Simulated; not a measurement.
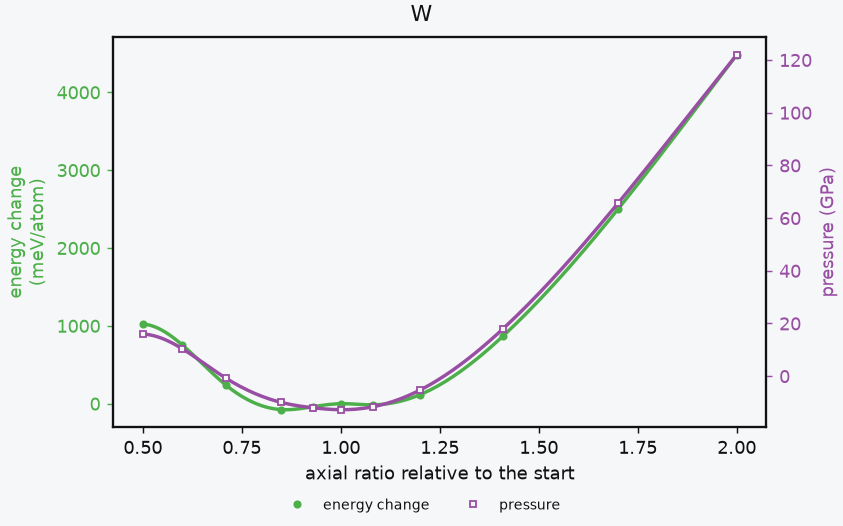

Figure. Energy change and pressure against relative axial ratio for W, space group Fm-3m (No. 225).

The energy change is 1023 meV/atom at relative axial ratio 0.50 and 4482 meV/atom at 2.00; the lowest computed point is at relative axial ratio 0.85 (−76 meV/atom); there is a further local minimum at 1.08 (−15 meV/atom); the curve passes over a maximum at 1.00 (0 meV/atom). The pressure goes from 16 GPa at relative axial ratio 0.50 to 122 GPa at 2.00, not monotonically, with a low of −13 GPa at 1.00, and changes sign near 0.70 and 1.25.

Calculation: deformation of a crystal at fixed volume, lengths along the axis scaled against those across it, fractional coordinates fixed, by plane-wave density functional theory with PAW datasets, free energies less that of the undisturbed cell, pressure positive in compression; scalar-relativistic. Level: PBEsol, no spin polarisation.

- wave cutoff: 420 eV
- k mesh: 22×22×22
- occupations: Gaussian
- smearing width: 0.15 eV
- k shift: (0, 0, 0) (mesh steps)
- start: as given
- path: trigonal
- axis direction: (0.5774, 0.5774, 0.5774) (Cartesian unit vector)

The given structure:
```yaml
crystal:
  lattice:
    - [0.00000, 2.03000, 2.03000]
    - [2.03000, 0.00000, 2.03000]
    - [2.03000, 2.03000, 0.00000]
  atoms:
    - { symbol: W, position: [0.00000, 0.00000, 0.00000] }
```

Caveats: reference crystal is not relaxed.

Cost: 11 of the runs behind this (PBEsol single point) took 3.7 to 31 s of wall time each (median 20 s), on one thread of Arm Neoverse V2 or Intel Xeon at 2.5 GHz (Skylake/Cascade Lake). Launch command: `dft run input.yaml --threads 1 --pin off --max-ram 2560MiB --backend cpu --events-out ev --progress --plain --runs-dir out`. The hosts were shared with other jobs. The program was a development build.
